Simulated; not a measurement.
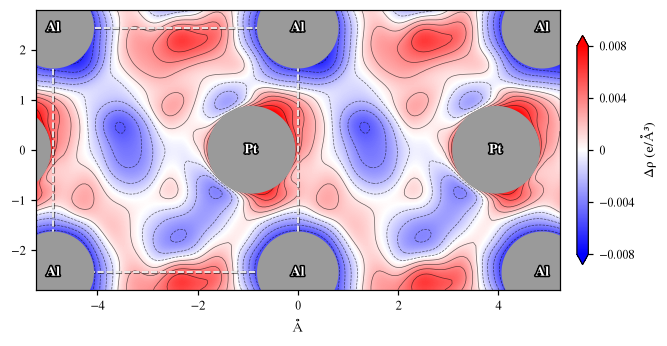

AlPt: difference of two self-consistent densities at the same geometry, ρ(r2SCAN) − ρ(PBE), on the (100) plane of the conventional cell. Grey discs cover the cores, where the PAW densities can't be compared. Cores are masked to 0.8 Å (Al) and 0.9 Å (Pt).

Space group P2_13. Spin-orbit coupling, left out here, splits and shifts the levels of such heavy elements, by tenths of an eV up to several eV. The cell comes from a database of computed structures, not from a measurement.

Both runs: unnamed code, scalar-relativistic, plane waves and PAW, same cutoff, k-points and PAW files (made with PBE).

```xyz
8
Lattice="4.8789 0.0000 0.0000 0.0000 4.8789 0.0000 0.0000 0.0000 4.8789" Properties=species:S:1:pos:R:3 pbc="T T T"
Al    4.1180    4.1180    4.1180
Al    3.2004    0.7610    1.6785
Al    1.6785    3.2004    0.7610
Al    0.7610    1.6785    3.2004
Pt    0.7565    0.7565    0.7565
Pt    1.6829    4.1224    3.1960
Pt    3.1960    1.6829    4.1224
Pt    4.1224    3.1960    1.6829
```

### What differs between the two levels of theory?

Against PBE, and outside the masked cores, the largest gain lies at the edge of the masked core of Pt, and the largest loss lies at the edge of the masked core of Al.
- Bader charges are Al +2.07 and Pt −2.07 e with PBE and Al +2.17 and Pt −2.17 e with r2SCAN. Among metals such charges hang on how the charge between the atoms is shared out.
- At this volume the pressure is 4 GPa with PBE and 0 GPa with r2SCAN.

Cost: of two timed runs behind this (inputs of 8 atoms), the shorter needed 53 s of wall time and the longer 65 s, on 2 threads of Arm Neoverse V2. Launch command: `dft run input.yaml --threads 2 --pin off --max-ram 4096MiB --backend cpu --events-out ev --progress --plain --runs-dir out`. The hosts were shared, and the program was a development build.
